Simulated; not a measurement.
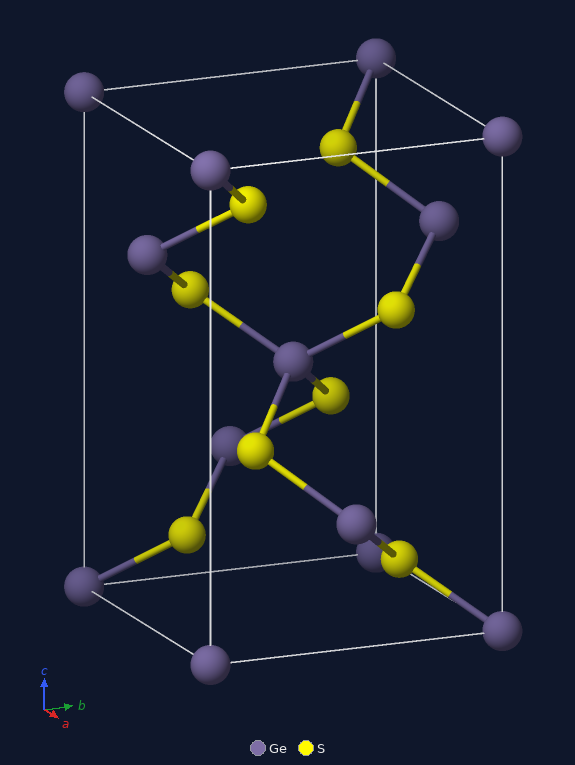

The image is a ball-and-stick drawing of a crystal, viewed slightly off an axis. The edges of the conventional unit cell are marked.

Read off the composition.

Answer. GeS$_{2}$. The cell holds 4 Ge, 8 S, counting shared atoms by their share.

Which of the Bravais lattices applies?

Answer. Body-centred tetragonal.

Which space group does it belong to?

Answer. I-42d (No. 122), with Ge on 4a and S on 8d.

Describe the environment of the Ge atoms.

Answer. Four S in a distorted tetrahedral arrangement.

Describe the bonded network.

Answer. The bonds build a three-dimensional framework.

The structure was taken from a structure as deposited in the Crystallography Open Database. The geometry is the end of a relaxation with DFT PBEsol, scalar-relativistic, plane waves, PAW.

Timing: the PBEsol cell relaxation behind this (6 atoms in its input) took 32 s (wall time) on 4 threads of Arm Neoverse V2, with a peak memory of 0.58 GiB. The host was shared with other jobs. The program was a development build.
